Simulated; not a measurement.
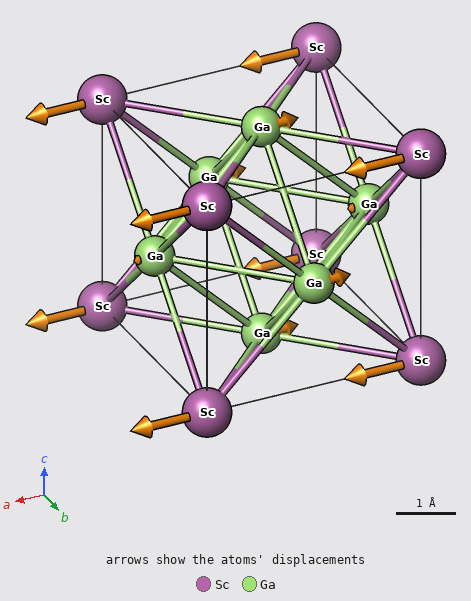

One vibrational mode of crystalline ScGa3 at the zone centre. The orange arrows are the displacements of the atoms (eigenvector over the root of the mass), of arbitrary overall length and sign. The picture is a ball-and-stick view of the cell of the calculation, seen from a free direction.

Computed with DFT PBEsol, scalar-relativistic, plane waves, PAW.

The input:
```yaml
crystal:
  lattice:
    - [4.0499795259, 0.0, 0.0]
    - [0.0, 4.0499795259, 0.0]
    - [0.0, 0.0, 4.0499795259]
  atoms:
    - { symbol: Sc, position: [0.0, 0.0, 0.0] }
    - { symbol: Ga, position: [0.0, 0.5, 0.5] }
    - { symbol: Ga, position: [0.5, 0.0, 0.5] }
    - { symbol: Ga, position: [0.5, 0.5, 0.0] }
basis:
  ecutwfc: 420
kpoints:
  mp_grid: { grid: [10, 10, 10] }
hamiltonian:
  xc: pbesol
scf:
  occupations: { method: fermi_dirac, width: 0.15 }
output:
  eigenvalues: true
phonons:
  method: dfpt
  eigenvectors: true
```

Command:
```bash
dft run input.yaml --threads 1 --pin off --max-ram 4096MiB --backend cpu --events-out ev --progress --plain --runs-dir out
```

The frequencies depend somewhat on the k-mesh and the smearing.

### Give the symmetry, activity and frequency of this mode.

This is the T₁u mode (triply degenerate; one member of the set is drawn) at 255 cm⁻¹, the highest optical level, infrared-active by symmetry. All motion is along a; the kinetic energy is shared as Sc 68 %, Ga 32 %. The crystal is a metal, so free carriers screen the infrared response.

Timing: the PBEsol phonon run behind this took 3.5 min of wall time on one thread of Intel Xeon Platinum 8259CL (Skylake/Cascade Lake), with a peak memory of 1.8 GiB. The host was shared with other jobs. The program was a development build.
